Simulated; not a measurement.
Run report: Al2O3, geometry relaxation

Al2O3 (5 atoms in the cell), computed with DFT PBE+D3(BJ), scalar-relativistic, plane waves, PAW, no spin polarisation.

The structure derives from a Materials Project entry. Figures and captions count atoms from 1; the log counts them from 0 in places.

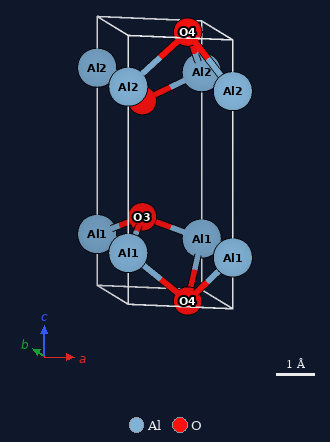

Figure 1. The starting structure (ball-and-stick view of the cell of the calculation, seen slightly off an axis; atoms are numbered from 1 in the order of the input).

### Results in brief

```tsv
quantity	value
outcome	converged
space group (tolerance 0.01 Å)	P-6m2 (187)
electrons treated	24
free energy	−2784.7354 eV
Fermi energy	7.385 eV
gap on the k-point mesh	4.57 eV
pressure	−0.02 GPa
final volume	51.99 Å³
largest force (length of the vector) at the end	0.001 eV/Å
final cell	a = 2.867 Å, b = 2.867 Å, c = 7.301 Å, α = 90.00°, β = 90.00°, γ = 120.00°
hardware	1 thread of Arm Neoverse V1, 24 GiB of memory available, shared host
wall time	15 s
peak memory	0.34 GiB
```

### The input
```yaml
crystal:
  lattice:
    - [2.8673640938, 0.0, 0.0]
    - [-1.4336820469, 2.4832101471, 0.0]
    - [0.0, 0.0, 7.301093588]
  atoms:
    - { symbol: Al, position: [0.0, 0.0, 0.190638809] }
    - { symbol: Al, position: [0.0, 0.0, 0.809361191] }
    - { symbol: O, position: [0.3333333333, 0.6666666667, 0.2839314063] }
    - { symbol: O, position: [0.6666666667, 0.3333333333, 0.0] }
    - { symbol: O, position: [0.3333333333, 0.6666666667, 0.7160685937] }
basis:
  ecutwfc: 420
kpoints:
  mp_grid: { grid: [12, 12, 4] }
hamiltonian:
  xc: pbe
  dispersion: d3bj
scf:
  occupations: { method: gaussian, width: 0.02 }
output:
  forces: true
  stress: true
  eigenvalues: true
  write_density: true
  write_potential: true
  elf: true
  volumetric_format: npy
relax:
  adjacent_minimum: "off"
  f_tol: 0.005
  max_steps: 80
  cell: { stress_tol: 0.05 }
```

Run as:
```bash
dft run input.yaml --threads 1 --pin off --max-ram 2560MiB --backend cpu --events-out ev --progress --plain --runs-dir out
```

### The program's output
```
Engine: dft, aarch64-unknown-linux-gnu
Pseudopotentials: kind: paw
Pseudopotential: Al, paw, valence charge 3, recommended cutoff 420 eV (normal), Al.paw
Pseudopotential: O, paw, valence charge 6, recommended cutoff 420 eV (normal), O.paw
Functional definition: PBE
  parameter kappa = 0.804
  parameter beta = 0.06672455060314922
  exchange = pbe_x(kappa = kappa, mu = beta*pi^2/3)
  correlation = pbe_c(beta = beta)
Crystal: 5 atoms, lattice volume = 51.986 Å³
Basis set: ecut = 420 eV, 1033 PW (Γ), exchange–correlation on 40×40×100 points (8 copies of the dense FFT grid, shifted against one another)
Bands: 17, of which v1, the nominal top of the filled ones, is band 12 counted from 1 (11 counted from 0)
Symmetry: 12 space group operations
Space group: P-6m2 (ITA 187), of the structure as read, at distance tolerance 3.7e-5 Å
k-points: 57 of 576 (time reversal used)
Non-local potential: Al, projectors of the file, l = 0: 2, l = 1: 2, l = 2: 1
Non-local potential: O, projectors of the file, l = 0: 2, l = 1: 2, l = 2: 1
PAW form: soft (Blöchl's): semilocal exchange-correlation on the pseudo side does not see the compensation charge
PAW one-centre angular grid: Al, 110 points (default); XC on 64 Gauss nodes
PAW one-centre angular grid: O, 110 points (default); XC on 64 Gauss nodes
Initial density: superposition of atomic densities (neutral atoms: chi_scale 0, normalization atom), corrected by the library's trained network
Initial wavefunctions: pseudopotential atomic-orbital guess
Functional: x = pbe(κ = 0.804, μ = 0.2195149727645171), c = pbe(β = 0.06672455060314922)
SCF iter   1: F=—  HF=-2784.737268 eV  |F-HF|=—  |Δ(HF+E_count)|=         —  Δρ=3.18e-3  dr2=1.12e-2  ethr=1.77e-3  ⟨swp⟩=6.8  Hψ=6091  notcnv=0
preconditioner: auto → none  [insulator: Δε(μ)=4.627 eV  Ē_g=16.320 eV  σ=0.020 eV  W_gap=1.00  n_scr=4 (ndim 8)  ℏωp=25.2 eV  f_vac=0.097  D(μ)=0.00/eV (n_scr^D=0)  ε∞_Penn≈3.4]
SCF iter   2: F=—  HF=-2784.736736 eV  |F-HF|=—  |Δ(HF+E_count)|=   5.32e-4  Δρ=3.41e-3  dr2=5.81e-3  ethr=4.65e-5  ⟨swp⟩=3.3  Hψ=2359  notcnv=0  defer=57
SCF iter   3: F=—  HF=-2784.735452 eV  |F-HF|=—  |Δ(HF+E_count)|=   1.28e-3  Δρ=9.24e-4  dr2=2.19e-4  ethr=2.42e-5  ⟨swp⟩=2.2  Hψ=1592  notcnv=0  defer=57
SCF iter   4: F=—  HF=-2784.735562 eV  |F-HF|=—  |Δ(HF+E_count)|=   1.11e-4  Δρ=3.75e-4  dr2=3.25e-5  ethr=9.11e-7  ⟨swp⟩=2.1  Hψ=1471  notcnv=0  defer=57
SCF iter   5: F=—  HF=-2784.735446 eV  |F-HF|=—  |Δ(HF+E_count)|=   1.16e-4  Δρ=9.43e-5  dr2=1.80e-6  ethr=1.35e-7  ⟨swp⟩=2.0  Hψ=1559  notcnv=0  defer=57
SCF iter   6: F=—  HF=-2784.735448 eV  |F-HF|=—  |Δ(HF+E_count)|=   1.42e-6  Δρ=3.27e-5  dr2=1.97e-7  ethr=7.51e-9  ⟨swp⟩=2.0  Hψ=1442  notcnv=0  defer=57
SCF iter   7: F=-2784.735448 eV  HF=-2784.735448 eV  |F-HF|=4.47e-9  |Δ(HF+E_count)|=   2.75e-7  Δρ=3.79e-6  dr2=2.86e-9  ethr=4.17e-10  ⟨swp⟩=14.0  Hψ=7766  notcnv=0
SCF 1 converged in 7 iterations: F = -2784.735448 eV  dr2 = 2.86e-9
  greatest PAW one-centre occupation: 0.863 electrons in one spin orbital (limit 2), on the O atom at site 4 (counted from 0), in its partial waves of l = 0
relax step   1: F+E_penalty+E_count = -2784.73544796 eV  Δ(F+E_penalty+E_count) = +0.000e0 eV  max|allowed force component| = 8.710e-4 eV/Å  Δτ_max = 0.0000 Å  P = -0.018 GPa  Ω = 51.986 Å³  (7 SCF iters, dr2 threshold 1.00e-7 eV, accepted)
Initial density: handed on by an earlier stage of this run
Initial wavefunctions: pseudopotential atomic-orbital guess (no wavefunctions were taken with the density)
iter 1 solved again at ethr=1.51e-7 eV; its pass at ethr=3.10e-3 eV (dr2=3.62e-5 eV) is discarded
SCF iter   1: F=—  HF=-2784.735592 eV  |F-HF|=—  |Δ(HF+E_count)|=         —  Δρ=4.71e-6  dr2=5.23e-9  ethr=1.51e-7  ⟨swp⟩=3.2  Hψ=8930  notcnv=0
eigensolver tolerance schedule: the retry pair's looser diagonalisation over-reported the residual by 6931.04 of it (diagonalisation noise at 0.51 of the residual, at the tolerance the schedule requests for it); recorded, not acted on — ethr = c·dr2/N_el stays at c = 1.0e-1
preconditioner: auto → none  [insulator: Δε(μ)=4.566 eV  Ē_g=16.314 eV  σ=0.020 eV  W_gap=1.00  n_scr=4 (ndim 8)  ℏωp=25.2 eV  f_vac=0.095  D(μ)=0.00/eV (n_scr^D=0)  ε∞_Penn≈3.4]
SCF iter   2: F=—  HF=-2784.735448 eV  |F-HF|=—  |Δ(HF+E_count)|=   1.44e-4  Δρ=3.55e-6  dr2=3.62e-9  ethr=2.18e-11  ⟨swp⟩=4.2  Hψ=2667  notcnv=0
SCF iter   3: F=—  HF=-2784.735448 eV  |F-HF|=—  |Δ(HF+E_count)|=   2.85e-9  Δρ=2.12e-6  dr2=7.69e-10  ethr=1.51e-11  ⟨swp⟩=2.2  Hψ=1409  notcnv=0
SCF iter   4: F=—  HF=-2784.735448 eV  |F-HF|=—  |Δ(HF+E_count)|=   2.61e-9  Δρ=1.10e-6  dr2=3.67e-10  ethr=3.21e-12  ⟨swp⟩=2.1  Hψ=1473  notcnv=0
SCF iter   5: F=—  HF=-2784.735448 eV  |F-HF|=—  |Δ(HF+E_count)|=  6.01e-10  Δρ=5.62e-7  dr2=1.20e-10  ethr=1.53e-12  ⟨swp⟩=2.1  Hψ=1560  notcnv=0
SCF iter   6: F=-2784.735448 eV  HF=-2784.735448 eV  |F-HF|=0.00e0  |Δ(HF+E_count)|=  5.46e-12  Δρ=4.04e-8  dr2=3.09e-13  ethr=1.00e-12  ⟨swp⟩=7.2  Hψ=5036  notcnv=0
SCF 2 converged in 6 iterations: F = -2784.735448 eV  dr2 = 3.09e-13
relax step   2: F+E_penalty+E_count = -2784.73544796 eV  Δ(F+E_penalty+E_count) = -7.981e-10 eV  max|allowed force component| = 8.593e-4 eV/Å  Δτ_max = 0.0000 Å  P = -0.018 GPa  Ω = 51.986 Å³  stress off target by 3.43e-2 GPa  SCF on the basis re-selected at this cell (its energy is not comparable with the rows above)  (6 SCF iters)
```

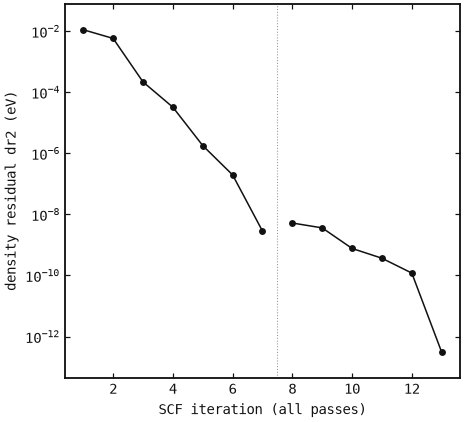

Figure 2. Convergence of the self-consistent field: density residual dr2 against the SCF iteration. The dotted lines part the SCF passes of the relaxation: geometry steps, rejected trials and re-solves on a re-selected basis. The passes take 7 and 6 iterations.

```
basis re-selected at this cell: Δ(F+E_penalty+E_count) = -7.981e-10 eV, ΔP = +0.000 GPa vs the last step (what re-selecting the basis moved, of the pressure what is left beyond the Pulay correction that the steps carried, after the strain that the cell walked since its last selection, with what the two solves' SCF thresholds leave and, on support functions, any second-order correction that the steps lacked; it is no measure of the basis error at this ecutwfc). This SCF's stress stands 3.43e-2 GPa from its target on what of the cell is left free (relax.cell.stress_tol is 5.00e-2 GPa) and its largest allowed force component is 8.59e-4 eV/Å (relax.f_tol is 5.00e-3 eV/Å): within both
SCF converged after 6 iterations
Free energy (F): -2784.735448 eV
Harris-Foulkes:  -2784.735448 eV  (|F-HF|=0.00e0)
Internal energy: -2784.735448 eV  (E = F + TS)
E sigma→0 (E₀):  -2784.735448 eV
Fermi energy:    7.384709 eV
--- Per-component energies (eV) ---
  E_band       = -30.610748
  E_kinetic    = 587.352592
  E_local      = -1355.513736  (includes V_loc(G=0)·N_el)
  E_nonlocal   = 162.555824
  E_hartree    = 518.993697
  E_xc         = -305.625331
  E_vxc        = -346.813316  (∫ρ·V_xc dr)
  E_paw        = -1410.464477  (= ΣΔE_a)
  E_vpaw       = -116.187015  (= ΣTr[D̂ρ^β])
  E_aug_tail   = 0.007510  (compensation charges beyond the density's cutoff)
  E_ewald      = -981.070301
  E_disp       = -0.971227  (pairwise vdW)
  E_smearing   = -0.000000  (= −TS)
  E_closure    = 0.000000  (closes the sum)
  Σ components = -2784.735448   (vs F -2784.735448, Δ=0.00e0)
--- Forces (eV/Å), atoms counted from 1 ---
  atom   1  Al    -0.00000000    -0.00000000     0.00049239
  atom   2  Al    -0.00000000    -0.00000000    -0.00049239
  atom   3  O     -0.00000000     0.00000000     0.00085935
  atom   4  O     -0.00000000    -0.00000000    -0.00000000
  atom   5  O     -0.00000000     0.00000000    -0.00085935
  max |Σ_I F_I| component: 4.07e-16 eV/Å
--- Stress (GPa, compression-positive) ---
       -0.010307       0.000000      -0.000000
        0.000000      -0.010307      -0.000000
       -0.000000      -0.000000      -0.034328
  P = ⅓ Tr σ = -0.0183 GPa (-0.183 kbar)
--- Band table (eV; the first three rows and the last of 57) ---
  k-point 0: bands = ["-13.9169", "-12.7887", "-11.6955", "-0.0903", "2.4183", "3.4039", "3.4039", "3.6840", "3.6840", "4.3233", "4.3233", "4.9755", "9.6676", "12.6534", "13.4581", "16.8680", "18.8000"]
  k-point 1: bands = ["-13.9069", "-12.8193", "-11.6713", "-0.1886", "2.7228", "3.4123", "3.4123", "3.6721", "3.6721", "4.3278", "4.3278", "4.6757", "9.9015", "12.4887", "13.3637", "17.1144", "18.8922"]
  k-point 2: bands = ["-13.8966", "-12.8494", "-11.6481", "-0.2764", "3.1248", "3.4214", "3.4214", "3.6593", "3.6593", "4.2752", "4.3318", "4.3318", "10.1610", "12.2700", "13.3046", "17.3438", "19.0844"]
  k-point 56: bands = ["-11.6837", "-11.5858", "-11.5761", "-0.6204", "-0.2339", "0.7279", "0.8521", "1.1150", "2.0722", "3.4999", "3.5702", "5.0372", "14.4295", "14.6365", "15.6749", "16.9575", "17.4345"]
--- Relaxed structure (1 steps of the walk, 1 accepted, 1 SCFs on fresh bases) ---
  F+E_penalty+E_count = -2784.73544796 eV   max|allowed force component| = 8.593e-4 eV/Å   (the final SCF, on the basis selected at the relaxed cell)
  cell:  # Å, volume = 51.9857 Å³
    - [2.8673640937825953, 0.0, 0.0]
    - [-1.4336820468912976, 2.483210147115073, 0.0]
    - [0.0, 0.0, 7.301093588]
  atoms:
    - { symbol: Al, position: [-1.4802973661453345e-17, -2.3684757860264052e-17, 0.190638809] }
    - { symbol: Al, position: [-1.4802973661453345e-17, -2.3684757860264052e-17, 0.809361191] }
    - { symbol: O, position: [0.3333333333333333, 0.6666666666666666, 0.2839314063000001] }
    - { symbol: O, position: [0.6666666666666667, 0.3333333333333333, 0.0] }
    - { symbol: O, position: [0.3333333333333333, 0.6666666666666666, 0.7160685937] }
```

### Trajectory as extended XYZ (Å, eV, eV/Å), 2 frames, from step=1 to step=2
```
5
Lattice="2.8674 0.0000 0.0000 -1.4337 2.4832 0.0000 0.0000 0.0000 7.3011" Properties=species:S:1:pos:R:3:forces:R:3 step=1 energy=-2784.73545 pressure_GPa=-0.02
Al    0.0000    0.0000    1.3919    0.0000   0.0000   0.0005
Al    0.0000    0.0000    5.9092    0.0000   0.0000  -0.0005
O     0.0000    1.6555    2.0730    0.0000   0.0000   0.0009
O     1.4337    0.8277    0.0000    0.0000   0.0000   0.0000
O     0.0000    1.6555    5.2281    0.0000   0.0000  -0.0009
5
Lattice="2.8674 0.0000 0.0000 -1.4337 2.4832 0.0000 0.0000 0.0000 7.3011" Properties=species:S:1:pos:R:3:forces:R:3 step=2 energy=-2784.73545 pressure_GPa=-0.02
Al    0.0000    0.0000    1.3919    0.0000   0.0000   0.0005
Al    0.0000    0.0000    5.9092    0.0000   0.0000  -0.0005
O     0.0000    1.6555    2.0730    0.0000   0.0000   0.0009
O     1.4337    0.8277    0.0000    0.0000   0.0000   0.0000
O     0.0000    1.6555    5.2281    0.0000   0.0000  -0.0009
```

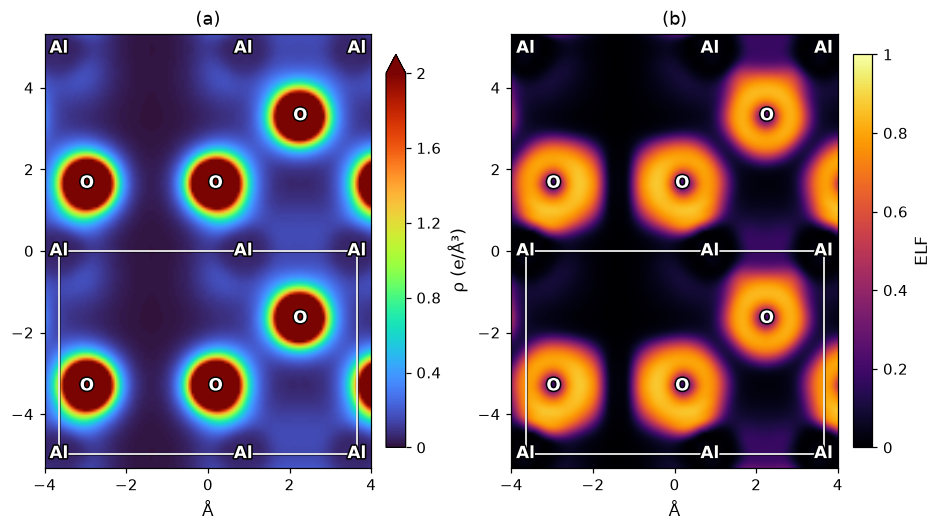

Figure 3. (a) valence pseudo-density; (b) electron localisation function on the (110) plane of the conventional cell. Al–O (1.79 Å): the density is about 0.75 e/Å³ at the midpoint; the ELF is about 0.85 at the midpoint. Away from the nuclei the density in this plane falls to 0.006 e/Å³ at its lowest. The plotted fields are those of the smooth pseudo-waves, so they aren't physical inside the PAW spheres.

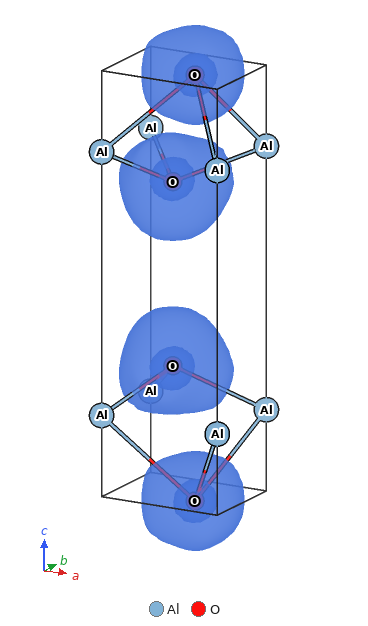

Figure 4. Isosurface of the electron localisation function at 0.7 (blue), seen at an oblique angle. Core shells and regions of very low density are left out. Sticks mark near contacts. The outline is the cell set on symmetry axes. Along the contacts the grid gives the following. Al–O (1.79 Å): the ELF is about 0.85 at the midpoint.

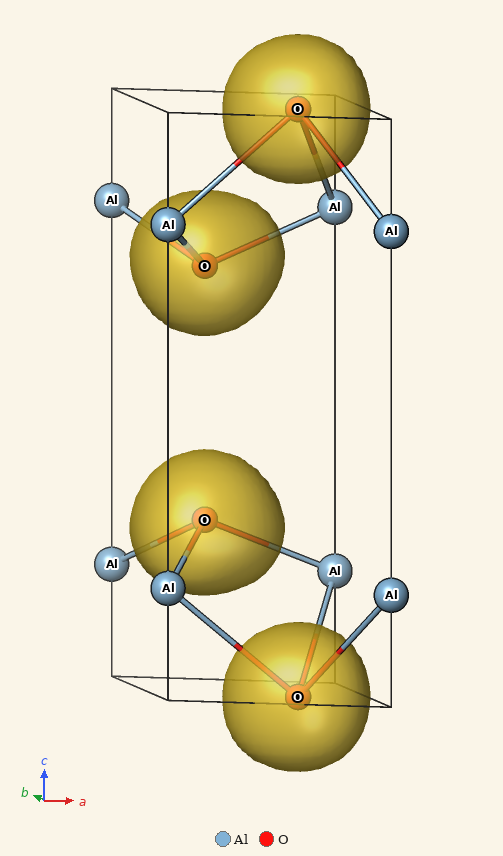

Figure 5. Isosurface of the valence electron density at 0.5 e/Å³ (yellow), seen slightly off an axis. Sticks mark near contacts. The outline is the cell set on symmetry axes. At this value the density breaks into separate islands; it holds about 70 % of the electrons treated as valence. On the grid the lowest density along these lines, outside the cores, is 0.6 e/Å³ (Al–O, 1.79 Å).
